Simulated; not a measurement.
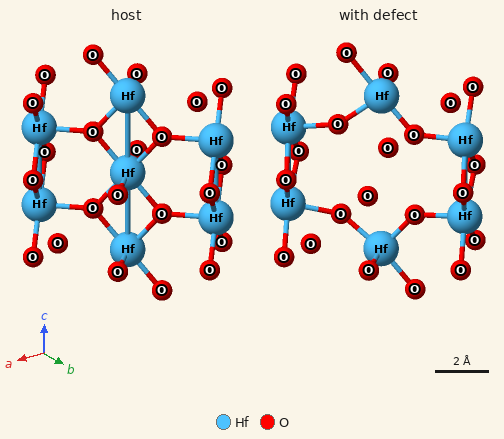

Left: perfect HfO$_{2}$. Right: the same region with one point defect, after relaxing the atoms in a supercell of 24 sites. The picture is a ball-and-stick view of the atoms within 5.6 Å of one point, in a slice 4.2 Å thick across the line of sight, seen from a free direction.

The calculation used DFT PBEsol, scalar-relativistic, plane waves, PAW. Settings: plane-wave cutoff 420 eV; k-point mesh 2 × 2 × 2; occupations gaussian; smearing width 0.01 eV; collinear spin. The cell is small and the k-mesh coarse, so the numbers are rough. A uniform background neutralises the charged cell. The axes drawn are those of the host's conventional cell.

**Which defect is it?**

A hafnium atom is taken out (a vacancy).

The charge state of the cell is −1.

**How does the lattice respond?**

Around the empty Hf site the host had 6 O at 2.08 to 2.09 Å; after relaxation the nearest atoms are 6 O at 2.16 to 2.57 Å. Of the host's atoms, an oxygen atom moves furthest from its site, by 0.59 Å. The cell's net moment is 3.00 μB.

Wall-clock times, where recorded: PBEsol single point (24 atoms), 3.3 s on 4 threads of AMD EPYC 9R45 (Zen 5); PBEsol relaxation (23 atoms), 3.8 min on 4 threads of Arm Neoverse N1. Each time covers all that its run computed. The machines were shared, so the times are rough. The program was a development build.
